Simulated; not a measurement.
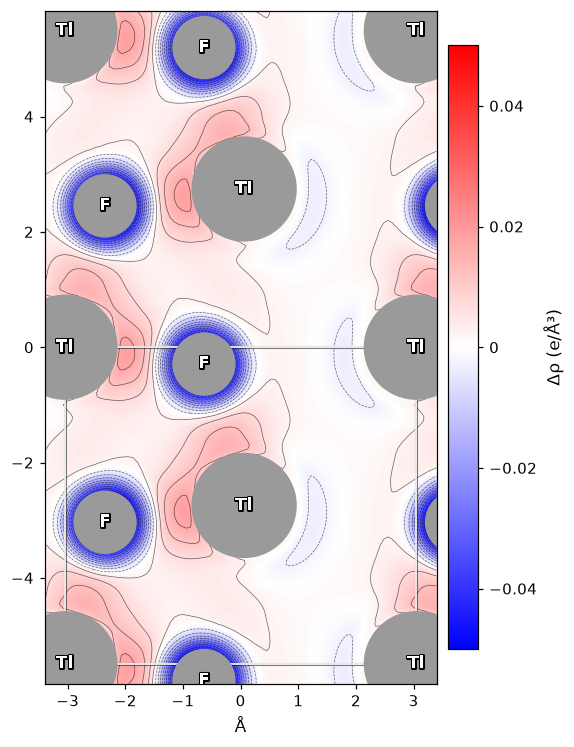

TlF: difference of two self-consistent densities at the same geometry, ρ(LDA) − ρ(r2SCAN), on the (001) plane of the conventional cell. Grey discs cover the cores, where the PAW densities can't be compared. Cores are masked to 0.9 Å (Tl) and 0.6 Å (F).

Space group Pbcm. Spin-orbit coupling, left out here, splits and shifts the levels of such heavy elements, by tenths of an eV up to several eV.

Both runs: unnamed code, scalar-relativistic, plane waves and PAW, cutoffs of 420 and 500 eV, same k-points and PAW files (made with PBE).

```
CELL_PARAMETERS angstrom
6.09556 0.00000 0.00000
0.00000 5.48860 0.00000
0.00000 0.00000 5.18300
ATOMIC_POSITIONS crystal
Tl 0.25500 0.00960 0.25000
Tl 0.74500 0.99040 0.75000
Tl 0.25500 0.49040 0.75000
Tl 0.74500 0.50960 0.25000
F 0.85930 0.06280 0.25000
F 0.14070 0.93720 0.75000
F 0.85930 0.43720 0.75000
F 0.14070 0.56280 0.25000
```

**What differs between the two levels of theory?**

Against r2SCAN, and outside the masked cores, the largest gain, 0.019 e/Å³, lies 1.0 Å from a thallium nucleus and 1.4 Å from a fluorine one, and the largest loss lies at the edge of the masked core of F. Bader charges are Tl +0.80 and F −0.80 e with r2SCAN and Tl +0.76 and F −0.76 e with LDA. At this volume the pressure is 0 GPa with r2SCAN and −3 GPa with LDA. The gap on the mesh is 3.43 eV with r2SCAN and 2.93 eV with LDA.

Cost: of two timed runs behind this (inputs of 8 atoms), the shorter needed 58 s of wall time and the longer 89 s, on 2 threads of Arm Neoverse N1. Launch command: `dft run input.yaml --threads 2 --pin off --max-ram 4096MiB --backend cpu --events-out ev --progress --plain --runs-dir out`. The hosts were shared, and the program was a development build.
